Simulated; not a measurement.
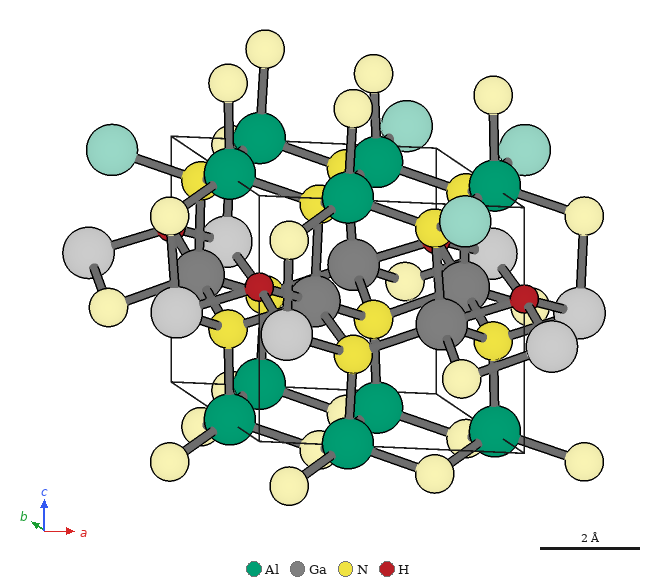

The image is a ball-and-stick drawing of a crystal, viewed slightly off an axis. The wireframe shows the conventional unit cell. The first bonded neighbours in the surrounding cells are also shown, in fainter colours.

The structure is one of Al3Ga3HN6. The symmetry is that of P31m (No. 157), on a primitive hexagonal lattice. It has 13 atoms to the cell (3 Al, 3 Ga, 1 H, 6 N). Al is surrounded by four N in a tetrahedral arrangement at about 1.9 Å. Each Ga has four N and one H in a distorted trigonal bipyramidal arrangement (about 2.0 Å to N, 1.8 Å to H). Each H has three Ga in a trigonal pyramidal arrangement at about 1.8 Å. N takes two kinds of site: 3c with three Al and one Ga in a distorted tetrahedral arrangement (about 1.9 Å to Al, 2.0 Å to Ga); 3c with three Ga and one Al in a distorted tetrahedral arrangement (about 2.0 Å to Ga, 1.9 Å to Al). The bonds build a three-dimensional framework.

It goes back to a structure listed in the Materials Project, repeated into a supercell with a point defect put in. The atoms were relaxed in a fixed cell with DFT PBE, scalar-relativistic, plane waves, PAW.

The PBE relaxation behind this (13 atoms in its input) took 5.3 s of wall time on 4 threads of Intel Xeon at 2.6 GHz (Ice Lake), with a peak memory of 0.58 GiB. The command was `dft run input.yaml --threads 4 --pin off --max-ram 8192MiB --backend cpu --events-out ev --progress --plain --runs-dir out`. The host was shared, and the program was a development build.
